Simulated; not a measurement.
System: Al5Cu6 (slab).

Input file:

```
crystal:
  lattice:
    - [4.1032876229, 0.0, 0.0]
    - [-2.0516438115, 6.0480067549, 0.0]
    - [0.0, 0.0, 20.6827293614]
  atoms:
    - { symbol: Cu, position: [0.3263058183, 0.6526116366, 0.3626213866] }
    - { symbol: Al, position: [0.5307163386, 0.0614326771, 0.4036803908] }
    - { symbol: Al, position: [0.7822794376, 0.5645588751, 0.428110657] }
    - { symbol: Cu, position: [0.1580427308, 0.3160854617, 0.4383093426] }
    - { symbol: Cu, position: [0.3628535584, 0.7257071167, 0.4851888758] }
    - { symbol: Al, position: [0.9894587275, 0.9789174549, 0.5] }
    - { symbol: Cu, position: [0.6160638966, 0.2321277931, 0.5148111242] }
    - { symbol: Cu, position: [0.8208747241, 0.6417494481, 0.5616906574] }
    - { symbol: Al, position: [0.1966380173, 0.3932760347, 0.571889343] }
    - { symbol: Al, position: [0.4482011164, 0.8964022327, 0.5963196092] }
    - { symbol: Cu, position: [0.6526116366, 0.3052232732, 0.6373786134] }
basis:
  ecutwfc: 420
kpoints:
  mp_grid: { grid: [9, 6, 1] }
hamiltonian:
  xc: pbe
scf:
  occupations: { method: gaussian, width: 0.1 }
output:
  forces: true
  eigenvalues: true
  write_density: true
  write_potential: true
  elf: true
  volumetric_format: npy
relax:
  adjacent_minimum: "off"
  f_tol: 0.02
  max_steps: 60
efield:
  axis: 3
  dipole_correction: true
  ramp_width: 0.04
```

Command:

```sh
dft run input.yaml --threads 1 --pin off --max-ram 2560MiB --backend cpu --events-out ev --progress --plain --runs-dir out
```

The fields are those of the relaxed geometry.

Computed without spin polarisation.

Method: DFT PBE, scalar-relativistic, plane waves, PAW.

What will maps of the valence pseudo-density and electron localisation function show?

Answer. Al–Cu (2.42 Å): ρ is about 0.35 e/Å³ halfway; the ELF is about 0.55 at the midpoint.
Cu–Cu (2.47 Å): ρ at the midpoint is about 0.32 e/Å³; the ELF is about 0.20 at the midpoint; no shared electron pair shows on this line.
Al–Cu (2.50 Å): ρ is about 0.3 e/Å³ halfway; the ELF peaks at about 0.60 between the atoms.

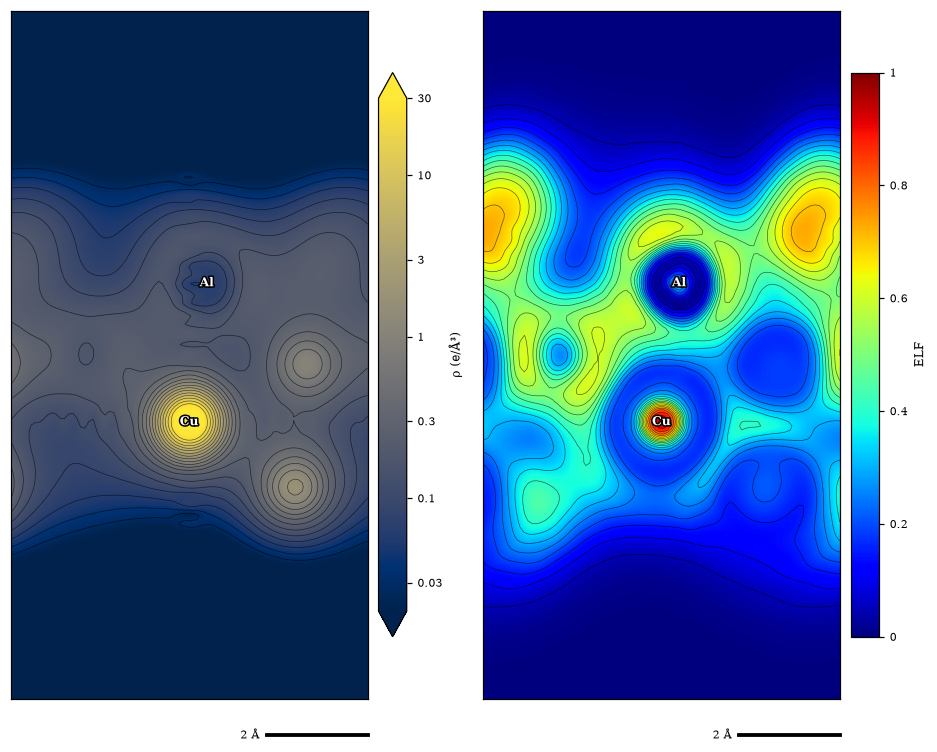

Computed valence pseudo-density and electron localisation function on the (100) plane of the calculation cell, a cut from vacuum to vacuum, in this order. Atoms just off the plane (Cu, 0.7 Å away and Al, 0.7 Å away) can leave unmarked features too.

In a PAW calculation such maps are meaningful between the atoms, not at the nuclei.

Run time: the PBE relaxation behind this (11 atoms in its input) took 17 min of wall time on one thread of AMD EPYC 7R43 (Zen 3), with a peak memory of 1.2 GiB. The host was shared, so the time is rough. The program was a development build.
